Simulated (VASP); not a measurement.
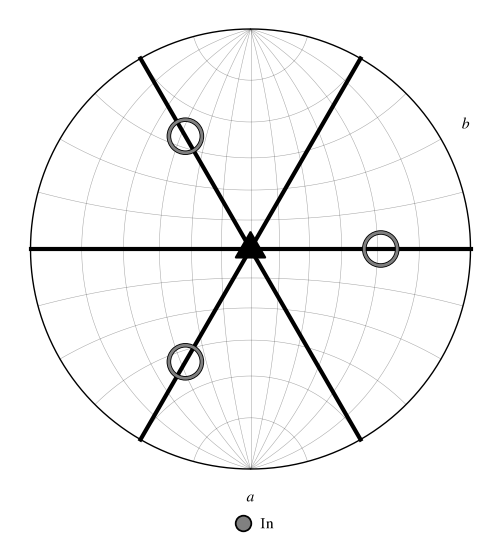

Directions from one selenium atom at (2/3, 1/3, 0.161) to its bonded neighbours, in stereographic projection down c (filled: above the plane of the page or in it, open: below). Crystal: InSe, an entry of the Crystallography Open Database, as set up for an electronic-structure calculation. Symmetry computed with spglib at a tolerance of 0.002 Å; standard conventional cell.

Neighbours are counted up to 3.20 Å for In. The symmetry elements of the site are drawn in: heavy lines are mirror planes (a heavy rim: a mirror in the plane of the page); lens, triangle, square and hexagon are 2-, 3-, 4- and 6-fold axes, a lens in an open square is −4, a triangle in an open hexagon −6; thin dashed diameters join the ends of axes that lie in the page; a small open circle marks inversion.

```yaml
crystal:
  lattice:
    - [4.00000, 0.00000, 0.00000]
    - [-2.00000, 3.46410, 0.00000]
    - [0.00000, 0.00000, 25.32000]
  atoms:
    - { symbol: In, position: [0.00000, 0.00000, 0.11140] }
    - { symbol: In, position: [0.00000, 0.00000, 0.00000] }
    - { symbol: Se, position: [0.66667, 0.33333, 0.16143] }
    - { symbol: Se, position: [0.33333, 0.66667, 0.28317] }
    - { symbol: In, position: [0.66667, 0.33333, 0.44473] }
    - { symbol: In, position: [0.66667, 0.33333, 0.33333] }
    - { symbol: Se, position: [0.33333, 0.66667, 0.49477] }
    - { symbol: Se, position: [0.00000, 0.00000, 0.61650] }
    - { symbol: In, position: [0.33333, 0.66667, 0.77807] }
    - { symbol: In, position: [0.33333, 0.66667, 0.66667] }
    - { symbol: Se, position: [0.00000, 0.00000, 0.82810] }
    - { symbol: Se, position: [0.66667, 0.33333, 0.94983] }
```

Question: How many neighbours are there, and at what angles?

Answer: 3: 3 In at 2.63 Å. Angles between bonds: 99° (3×).

Question: What is the site's symmetry in the crystal?

Answer: Point group 3m (C3v), order 6: one threefold axis, three mirror planes. In No. 160, R3m, hexagonal axes this is Wyckoff position 3a.

Time and hardware: the PBE single point behind this (4 atoms in its input) took 11 min of wall time on one MPI rank of Intel Xeon Platinum 8488C (Sapphire Rapids). Command: `mpirun -np 1 vasp_std > vasp.out`. The host was shared with other jobs.
